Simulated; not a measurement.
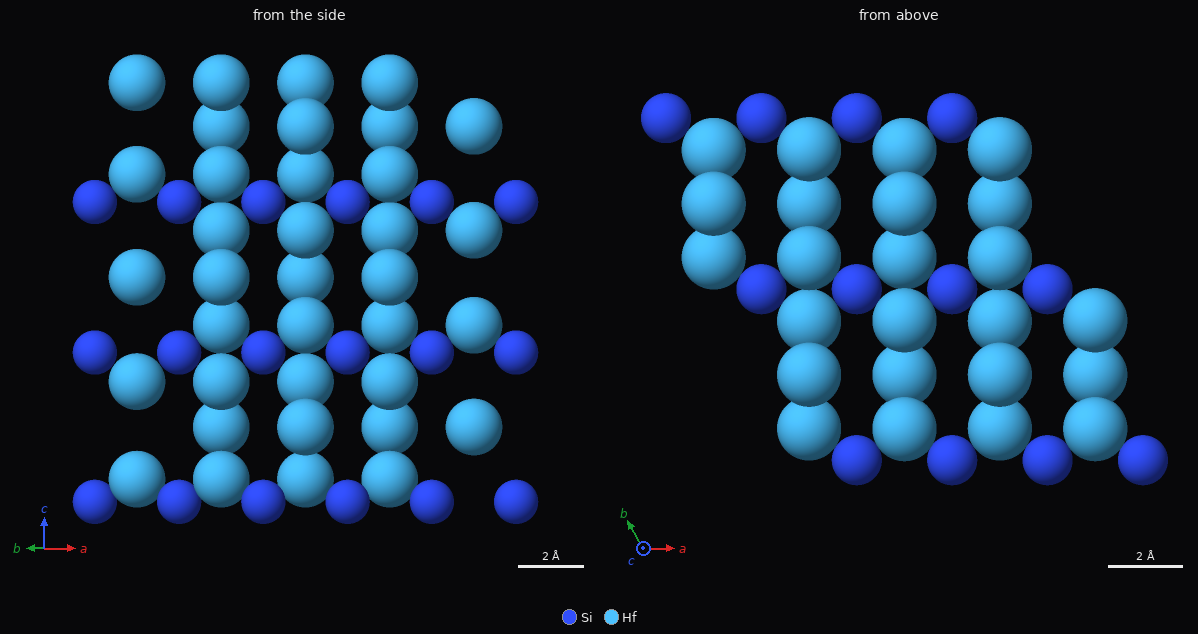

A spheres-only picture of a periodic slab, seen from the side and from above. The surface normal points up in side views; the vacuum is left out. 2×2 cells are drawn in the plane, with atoms at the edges repeated.

The cell holds 12 Hf, 6 Si. The slab was cut from bulk Hf2Si (I4/mcm).

### Which species face the vacuum on either side?

The top face ends in Hf, the bottom face in Si. The faces differ, so the slab can carry a dipole.

### How far apart are the outermost atoms along the normal?

About 13 Å from the lowest to the highest atom.

### Count the planes and say what each contains, starting at the top.

Twelve planes: Hf / Hf / Hf / Si / Hf / Hf / Hf / Si / Hf / Hf / Hf / Si.

### On which plane does the slab lie?

(1 1 0).

The numbers come from DFT PBE, scalar-relativistic, plane waves, PAW, using E_cut = 420 eV, an 8×8×1 sampling of the Brillouin zone, Gaussian smearing of 0.1 eV, no spin polarisation.

### State the work functions.

3.36 eV at the top and 4.84 eV at the bottom.

Provenance: a structure listed in the Materials Project, from which, or from its relaxed cell, a slab was cut. The atoms were relaxed in a fixed cell with DFT PBE, scalar-relativistic, plane waves, PAW.

Run time: the PBE relaxation behind this (18 atoms in its input) took 11 min (wall time) on 4 threads of Arm Neoverse V2, with a peak memory of 3.8 GiB. The command was `dft run input.yaml --threads 4 --pin off --max-ram 9216MiB --backend cpu --events-out ev --progress --plain --runs-dir out`. The host was shared, and the program was a development build.
